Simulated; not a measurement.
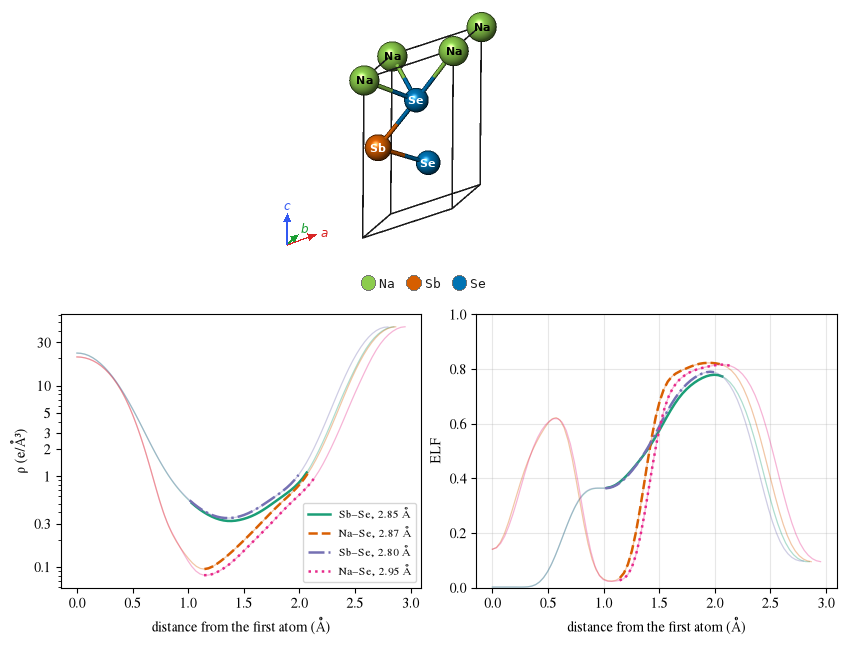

*NaSbSe2. Valence pseudo-density and ELF along straight lines between neighbouring atoms. Thin, pale parts lie inside the atomic spheres. The structure is drawn too.*

Space group P1; a cell that goes back to a database of computed crystals (as listed there, or changed since), not necessarily the ambient phase.

The calculation used an electronic-structure code, DFT PBE, plane waves, PAW.

The density is the valence pseudo-density of a PAW calculation; it isn't the true density close to the nuclei.

```
Na Sb Se
1.0
     2.05940   -3.55774    0.04473
    -2.08281   -3.57126   -0.06235
     1.88485   -1.19873   -6.71858
Na Sb Se
1 1 2
Direct
  0.00411 0.99986 0.98856
  0.01411 0.48468 0.49118
  0.51198 0.25077 0.73372
  0.48799 0.76914 0.26676
```

Q: What can be read from the curves?

A: Sb–Se (2.85 Å): ρ at the midpoint is about 0.32 e/Å³; the ELF is about 0.50 at the midpoint.
Na–Se (2.87 Å): the density is about 0.16 e/Å³ at the midpoint; the ELF is about 0.55 at the midpoint; an ionic contact with no shared pair.
Sb–Se (2.80 Å): the density is about 0.35 e/Å³ at the midpoint; the ELF is about 0.50 at the midpoint.
Na–Se (2.95 Å): ρ at the midpoint is about 0.14 e/Å³; the ELF is about 0.55 at the midpoint (a largely ionic contact).

Run time: the run behind this (4 atoms in its input) took 4.1 s of wall time on one thread of Intel Xeon 6975P-C (Granite Rapids). The host was shared with other jobs. The program was a development build.
